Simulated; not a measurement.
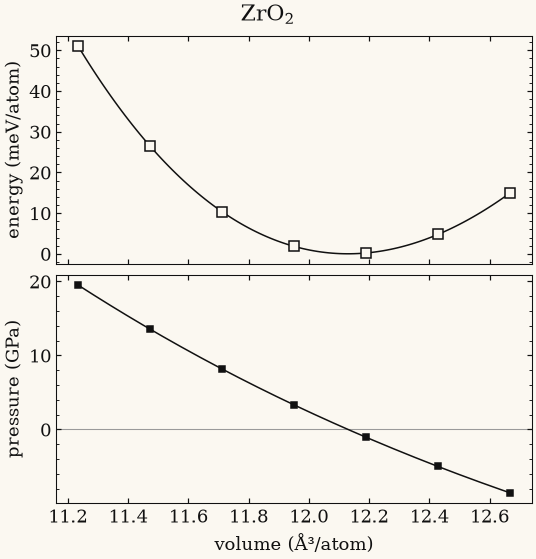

Energy and pressure against volume for ZrO₂, space group Pnma (No. 62).

A third-order Birch–Murnaghan fit gives V0 = 12.13 Å³/atom, B0 = 216 GPa and B′ = 4.2. The energy is 51.06 meV/atom at volume 11.23 Å³/atom and 14.92 meV/atom at 12.67 Å³/atom; the lowest computed point is at volume 12.19 Å³/atom (0.20 meV/atom). The pressure falls from 19.51 GPa at volume 11.23 Å³/atom to −8.56 GPa at 12.67 Å³/atom, and changes sign near 12.13 Å³/atom.

Calculation: plane-wave DFT, no spin polarisation; energies at scaled volumes of the given cell, shape and fractions fixed, counted from the fit's minimum, third-order Birch-Murnaghan fit. Level: PBE.

k mesh 4×8×5; occupations Fermi–Dirac; smearing width 0.05 eV; potentials built-in PAW; wave cutoff 420 eV; density cutoff 1680 eV.

Cell as given: a = 7.666 Å, b = 3.448 Å, c = 5.426 Å, α = 90.00°, β = 90.00°, γ = 90.00°; 12 atoms.

Note: shape and atomic fractions are frozen while scaling, which makes layered, chain and framework solids too stiff.

Time and hardware: the PBE equation of state behind this (12 atoms in its input) needed 44 s (wall time) on 4 threads of Arm Neoverse V2. The host was shared, and the program was a development build.
